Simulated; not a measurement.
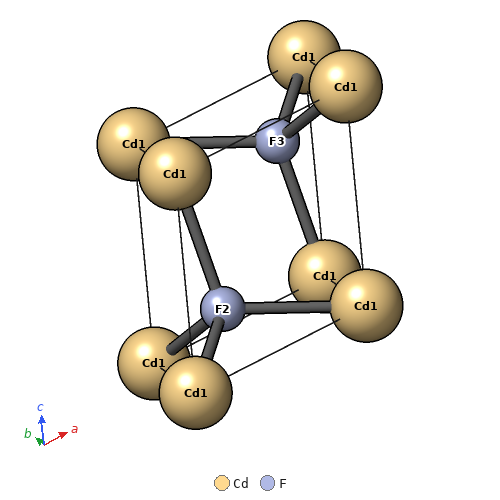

The system is CdF₂ (Fm-3m, No. 225; 3 atoms in the cell); the picture shows the reference structure. The energy is mapped over two homogeneous strains (x, y and z along the cube axes). The first coordinate is: strain +e along x and -e along y; the second: strain +e along z and -e/2 along x and y. Nothing is relaxed (symmetry fixes all fractional coordinates). Grid: 9 × 9 points; 45 points were computed and 36 follow by symmetry. Points are written as (first, second). Energies: meV/atom, counted from the lowest grid point. These are results of DFT PBEsol, scalar-relativistic, plane waves, PAW, not measurements. Settings: cutoff 520 eV, k-mesh 8×8×8, gaussian smearing 0.05 eV, no spin polarisation.

Its coordinates:

```
CELL_PARAMETERS angstrom
0.00000 2.69207 2.69207
2.69207 0.00000 2.69207
2.69207 2.69207 0.00000
ATOMIC_POSITIONS crystal
Cd 0.00000 0.00000 0.00000
F 0.25000 0.25000 0.25000
F 0.75000 0.75000 0.75000
```

Range: strain +e along x and -e along y from −4 to 4 %; strain +e along z and -e/2 along x and y from −15.00 to 15.00 %.

Q: Predict the map.

A: The lowest grid point is at (0 %, 0.00 %). No other kind of well shows on this grid. The highest grid point, (−4 %, −15.00 %), lies 199 meV/atom above the lowest. The gap on the k-mesh is 2.9 eV at the lowest point and runs from 1.4 to 2.9 eV over the map.

| second ↓, first → | −4 | −3 | −2 | −1 | 0 | 1 | 2 | 3 | 4 |
| --- | --- | --- | --- | --- | --- | --- | --- | --- | --- |
| 15.00 | 170 | 160 | 153 | 149 | 147 | 149 | 153 | 160 | 170 |
| 11.25 | 103 | 94 | 88 | 84 | 83 | 84 | 88 | 94 | 103 |
| 7.50 | 55 | 47 | 41 | 38 | 37 | 38 | 41 | 47 | 55 |
| 3.75 | 25 | 18 | 13 | 10 | 9 | 10 | 13 | 18 | 25 |
| 0.00 | 15 | 8 | 4 | 1 | 0 | 1 | 4 | 8 | 15 |
| −3.75 | 23 | 17 | 13 | 11 | 10 | 11 | 13 | 17 | 23 |
| −7.50 | 54 | 48 | 44 | 42 | 41 | 42 | 44 | 48 | 54 |
| −11.25 | 110 | 105 | 101 | 99 | 98 | 99 | 101 | 105 | 110 |
| −15.00 | 199 | 194 | 190 | 188 | 187 | 188 | 190 | 194 | 199 |

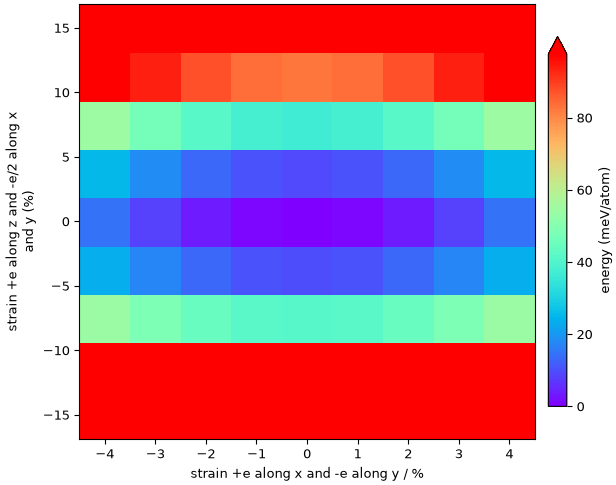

The picture shows one coloured cell a grid point, one colour for all values above the top of the scale.

The whole map (45 points run) took 3.3 min on 1 thread of Arm Neoverse V1, with other jobs on the host.
